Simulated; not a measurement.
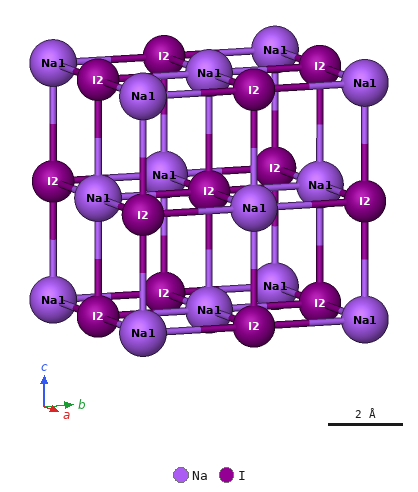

**Figure 1.** The input geometry (ball-and-stick view of the cell 4 times as large as that of the calculation, set on its symmetry axes, seen slightly off an axis; atoms are numbered from 1 in the order of the input). An atom can appear more than once, as a periodic image.

## Single-point calculation of NaI

- system: NaI (2 atoms in the cell)
- method: DFT, PBE, plane waves, PAW, no spin polarisation

The structure derives from an entry of the Crystallography Open Database. Figures and captions count atoms from 1; the log counts them from 0 in places.

The program's output
```
Engine: dft, aarch64-unknown-linux-gnu
Pseudopotentials: kind: paw
Pseudopotential: Na, paw, valence charge 9, recommended cutoff 420 eV (normal), Na.paw
Pseudopotential: I, paw, valence charge 17, recommended cutoff 420 eV (normal), I.paw
Functional definition: PBE
  parameter kappa = 0.804
  parameter beta = 0.06672455060314922
  exchange = pbe_x(kappa = kappa, mu = beta*pi^2/3)
  correlation = pbe_c(beta = beta)
Crystal: 2 atoms, lattice volume = 69.582 Å³
Basis set: ecut = 420 eV, 1363 PW (Γ), exchange–correlation on 64×64×64 points (8 copies of the dense FFT grid, shifted against one another)
Bands: 17, of which v1, the nominal top of the filled ones, is band 13 counted from 1 (12 counted from 0)
Symmetry: 48 space group operations
Space group: Fm-3m (ITA 225), of the structure as read, at distance tolerance 4.1e-5 Å
k-points: 47 of 1000
Non-local potential: Na, projectors of the file, l = 0: 3, l = 1: 2, l = 2: 1
Non-local potential: I, projectors of the file, l = 0: 2, l = 1: 2, l = 2: 2, l = 3: 2
PAW form: soft (Blöchl's): semilocal exchange-correlation on the pseudo side does not see the compensation charge
PAW one-centre angular grid: Na, 110 points (default); XC on 64 Gauss nodes
PAW one-centre angular grid: I, 590 points (default); XC on 64 Gauss nodes
Initial density: superposition of atomic densities (chi_scale 0, normalization cell)
Initial wavefunctions: pseudopotential atomic-orbital guess
Functional: x = pbe(κ = 0.804, μ = 0.2195149727645171), c = pbe(β = 0.06672455060314922)
SCF iter   1: F=—  HF=-9001.948528 eV  |F-HF|=—  |Δ(HF+E_count)|=         —  Δρ=1.23e-2  dr2=2.86e-1  ethr=3.10e-3  ⟨swp⟩=6.0  Hψ=4328  notcnv=0
preconditioner: auto → none  [insulator: Δε(μ)=3.798 eV  Ē_g=10.745 eV  σ=0.050 eV  W_gap=1.00  n_scr=14 (ndim 8)  ℏωp=12.6 eV  f_vac=0.008  D(μ)=0.00/eV (n_scr^D=0)  ε∞_Penn≈2.4]
SCF iter   2: F=—  HF=-9001.879990 eV  |F-HF|=—  |Δ(HF+E_count)|=   6.85e-2  Δρ=5.01e-3  dr2=1.82e-2  ethr=1.10e-3  ⟨swp⟩=3.0  Hψ=1639  notcnv=0
SCF iter   3: F=—  HF=-9001.882902 eV  |F-HF|=—  |Δ(HF+E_count)|=   2.91e-3  Δρ=2.15e-3  dr2=2.97e-3  ethr=7.02e-5  ⟨swp⟩=2.0  Hψ=1551  notcnv=0
SCF iter   4: F=—  HF=-9001.884842 eV  |F-HF|=—  |Δ(HF+E_count)|=   1.94e-3  Δρ=3.98e-4  dr2=6.29e-5  ethr=1.14e-5  ⟨swp⟩=2.0  Hψ=1175  notcnv=0
SCF iter   5: F=—  HF=-9001.884984 eV  |F-HF|=—  |Δ(HF+E_count)|=   1.41e-4  Δρ=3.64e-5  dr2=9.56e-7  ethr=2.42e-7  ⟨swp⟩=2.0  Hψ=987  notcnv=0
SCF iter   6: F=-9001.884986 eV  HF=-9001.884986 eV  |F-HF|=3.17e-8  |Δ(HF+E_count)|=   2.15e-6  Δρ=8.52e-6  dr2=4.35e-8  ethr=3.85e-10  ⟨swp⟩=12.1  Hψ=6883  notcnv=0
SCF 1 converged in 6 iterations: F = -9001.884986 eV  dr2 = 4.35e-8
  Residual-converged pass: ⟨swp⟩=1.0  Hψ=988  notcnv=0  max |occ|·‖R‖ = 6.9e-9 eV (tolerance 1.0e-8 eV)  dr2=4.35e-8  dr2_onsite=1.27e-8  max |Δocc| = 0.0e0
  greatest PAW one-centre occupation: 0.999 electrons in one spin orbital (limit 2), on the Na atom at site 0 (counted from 0), in its partial waves of l = 0
SCF converged after 6 iterations
Free energy (F): -9001.884986 eV
Harris-Foulkes:  -9001.884986 eV  (|F-HF|=3.17e-8)
Internal energy: -9001.884986 eV  (E = F + TS)
E sigma→0 (E₀):  -9001.884986 eV
Fermi energy:    4.587622 eV
--- Per-component energies (eV) ---
  E_band       = -620.143955
  E_kinetic    = 309.587873
  E_local      = -3383.248916  (includes V_loc(G=0)·N_el)
  E_nonlocal   = 24.916826
  E_hartree    = 1532.776359
  E_xc         = -167.191667
  E_vxc        = -178.888311  (∫ρ·V_xc dr)
  E_paw        = -5080.335724  (= ΣΔE_a)
  E_vpaw       = -458.061349  (= ΣTr[D̂ρ^β])
  E_aug_tail   = -0.000045  (compensation charges beyond the density's cutoff)
  E_ewald      = -2238.389693
  E_smearing   = -0.000000  (= −TS)
  E_closure    = -0.000000  (closes the sum)
  Σ components = -9001.884986   (vs F -9001.884986, Δ=0.00e0)
--- Forces (eV/Å), atoms counted from 1 ---
  atom   1  Na    -0.00000000     0.00000000     0.00000000
  atom   2  I      0.00000000     0.00000000     0.00000000
  max |Σ_I F_I| component: 5.18e-29 eV/Å
--- Stress (GPa, compression-positive) ---
        0.000379      -0.000000      -0.000000
        0.000000       0.000379      -0.000000
       -0.000000      -0.000000       0.000379
  P = ⅓ Tr σ = 0.0004 GPa (0.004 kbar)
--- Band table (eV; the first three rows and the last of 47) ---
  k-point 0: bands = ["-47.7560", "-40.2245", "-40.2245", "-40.2213", "-40.2213", "-40.2213", "-19.6688", "-19.6688", "-19.6688", "-8.1530", "2.7989", "2.7989", "2.7989", "6.3755", "10.7578", "10.7578", "10.7578"]
  k-point 1: bands = ["-47.7560", "-40.2245", "-40.2245", "-40.2213", "-40.2213", "-40.2213", "-19.6692", "-19.6688", "-19.6688", "-8.1272", "2.5005", "2.7716", "2.7716", "6.7204", "10.4821", "10.8621", "10.8621"]
  k-point 2: bands = ["-47.7560", "-40.2245", "-40.2245", "-40.2213", "-40.2213", "-40.2213", "-19.6704", "-19.6689", "-19.6689", "-8.0581", "1.8806", "2.7021", "2.7021", "7.3941", "10.2062", "10.9018", "10.9018"]
  k-point 46: bands = ["-47.7559", "-40.2245", "-40.2244", "-40.2213", "-40.2212", "-40.2211", "-19.6716", "-19.6710", "-19.6704", "-7.7860", "1.2994", "1.6323", "1.9284", "8.3720", "9.6736", "10.8863", "10.9426"]
```

File v_z.tsv
```
# z_ang	v_es[eV]	v_tot[eV]
# format = dft-planar-average/11
# xc	pbe
# density_cutoff_ev	1680
# datasets	Na=:simpson_from_first_knot:soft	I=:simpson_from_first_knot:soft
# lattice	0.000000000	3.264537067	3.264537067
# lattice	3.264537067	0.000000000	3.264537067
# lattice	3.264537067	3.264537067	0.000000000
# sites	2
# site	11	0.000000000	0.000000000	0.000000000
# site	53	3.264537067	3.264537067	3.264537067
0.000000	2.258076e0	-4.352263e0
0.144274	2.474099e0	-4.135046e0
0.288547	3.068730e0	-3.536559e0
0.432821	3.888654e0	-2.713822e0
0.577094	4.711923e0	-1.892329e0
0.721368	5.319441e0	-1.303098e0
0.865641	5.581998e0	-1.112019e0
1.009915	5.469621e0	-1.386577e0
1.154188	5.050805e0	-2.059857e0
1.298462	4.489923e0	-2.929066e0
1.442735	3.980513e0	-3.779305e0
1.587009	3.660902e0	-4.480743e0
1.731282	3.576710e0	-4.941558e0
1.875556	3.693267e0	-5.121982e0
2.019829	3.917032e0	-5.100958e0
2.164103	4.124855e0	-5.010578e0
2.308376	4.208518e0	-4.963903e0
2.452650	4.124855e0	-5.010578e0
2.596923	3.917032e0	-5.100958e0
2.741197	3.693267e0	-5.121982e0
2.885470	3.576710e0	-4.941558e0
3.029744	3.660902e0	-4.480743e0
3.174017	3.980513e0	-3.779305e0
3.318291	4.489923e0	-2.929066e0
3.462564	5.050805e0	-2.059857e0
3.606838	5.469621e0	-1.386577e0
3.751111	5.581998e0	-1.112019e0
3.895385	5.319441e0	-1.303098e0
4.039659	4.711923e0	-1.892329e0
4.183932	3.888654e0	-2.713822e0
4.328206	3.068730e0	-3.536559e0
4.472479	2.474099e0	-4.135046e0
```

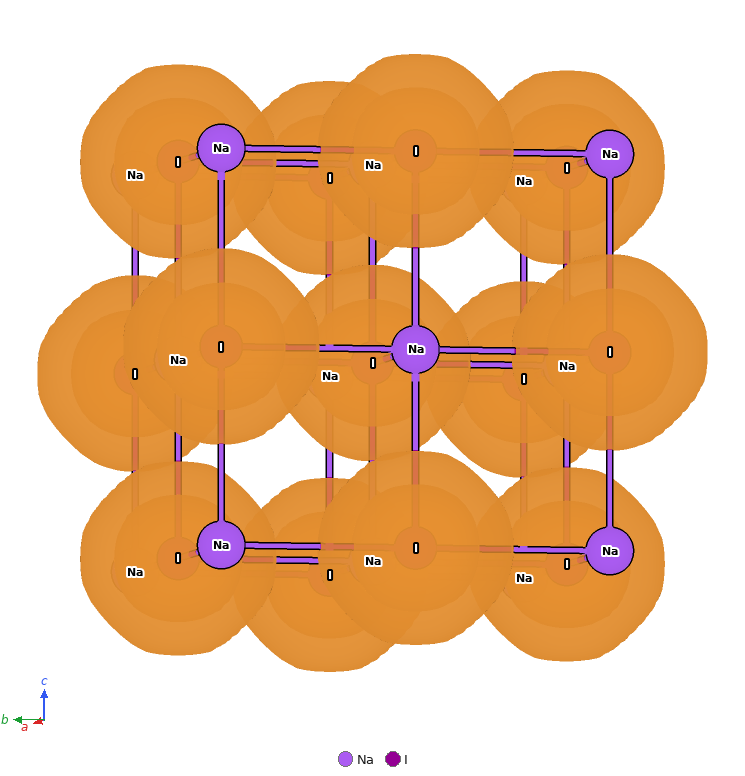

**Figure 2.** Isosurface of the ELF at 0.7 (orange), seen at an oblique angle. Only the valence region is drawn (cores and ρ < 0.01 e/Å³ removed). Sticks mark near contacts. The outline is the cell set on symmetry axes. Values along some short contacts: In a PAW calculation such maps are meaningful between the atoms, not at the nuclei.

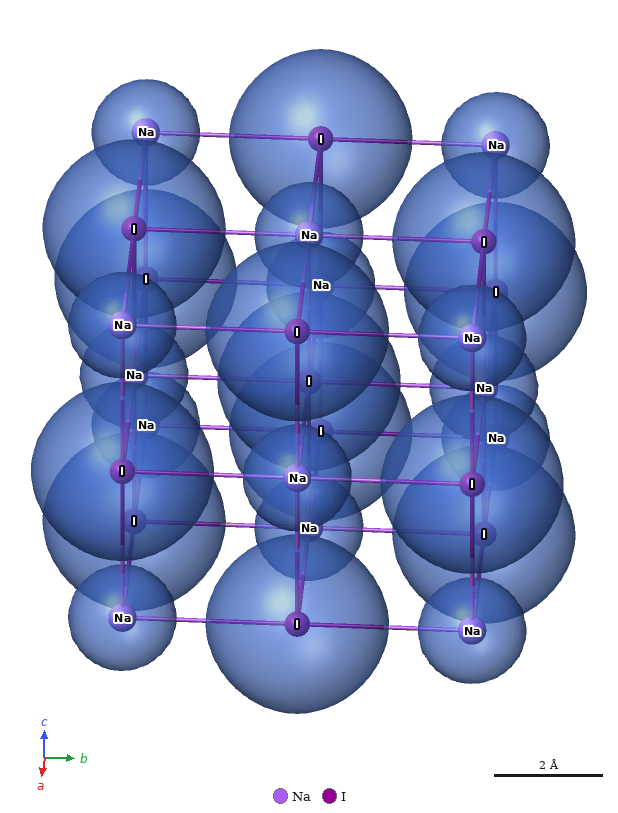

**Figure 3.** Isosurface of the valence charge density (pseudo) at 0.1 e/Å³ (blue), seen at an oblique angle. Sticks mark near contacts. The outline is the cell set on symmetry axes. At this value the density breaks into separate islands; it holds about 95 % of the electrons treated as valence (semicore included). It is pinched off along the Na–I (3.26 Å) contacts. On the grid the lowest density along these lines, outside the cores, is 0.06 e/Å³ (Na–I, 3.26 Å).

This output came from the following input.

Input
```yaml
crystal:
  lattice:
    - [0.0, 3.2645370669, 3.2645370669]
    - [3.2645370669, 0.0, 3.2645370669]
    - [3.2645370669, 3.2645370669, 0.0]
  atoms:
    - { symbol: Na, position: [0.0, 0.0, 0.0] }
    - { symbol: I, position: [0.5, 0.5, 0.5] }
basis:
  ecutwfc: 420
  ecutrho_ratio: 4
kpoints:
  mp_grid: { grid: [10, 10, 10] }
hamiltonian:
  xc: pbe
scf:
  occupations: { method: gaussian, width: 0.05 }
  initial_density: { chi_scale: 0.0 }
output:
  forces: true
  stress: true
  write_density: true
  write_potential: true
  elf: true
  volumetric_format: npy
```

Launched with:
```bash
dft run input.yaml --threads 4 --pin off --max-ram 7168MiB --backend cpu --events-out ev --progress --plain --runs-dir out
```

Summary

- outcome: converged
- space group (tolerance 0.01 Å): Fm-3m (225)
- electrons treated: 26
- free energy: −9001.8850 eV
- Fermi energy: 4.588 eV
- gap on the k-point mesh: 3.58 eV
- pressure: 0.00 GPa
- largest force (length of the vector): under 0.001 eV/Å
- hardware: 4 threads of Arm Neoverse V2, 24 GiB of memory available, shared host
- wall time: 1.3 s (CPU time 4.8 s)
- peak memory: 0.35 GiB

Settings noted for this run: scf.initial_density.chi_scale = 0.0.
